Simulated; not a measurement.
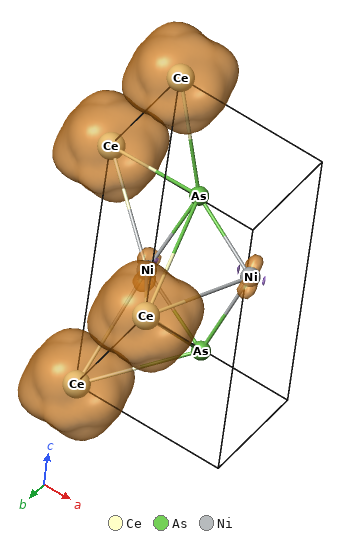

CeNi2As2. Isosurfaces of the spin density (up minus down) at +0.003 (orange) and −0.003 e/Å³ (purple), seen at an oblique angle. Sticks mark near contacts.

Space group P1; a structure from a database of computed crystals, not necessarily the ambient phase; changed on purpose from its base cell (atoms moved at random by about 0.05 A); the SCF solution may not be the lowest one; no Hubbard U on the f states and no spin–orbit coupling; spin-polarised.

Theory: Kohn-Sham DFT of a periodic cell, PBEsol, built-in PAW.

In a PAW calculation such maps are meaningful between the atoms, not at the nuclei.

### Which atoms carry the moments, and with what signs?

The spin density sits on Ce: +0.3 μB in one cell of 5 atoms: parallel moments, as they must be, since the calculation's own cell holds one magnetic site. The cell of the calculation (5 atoms) carries 0.3 μB of net spin moment.

Time and hardware: the PBEsol single point behind this (5 atoms in its input) took 8.3 min (wall time) on 2 threads of Arm Neoverse V2, with a peak memory of 1.9 GiB. The host was shared, and the program was a development build.
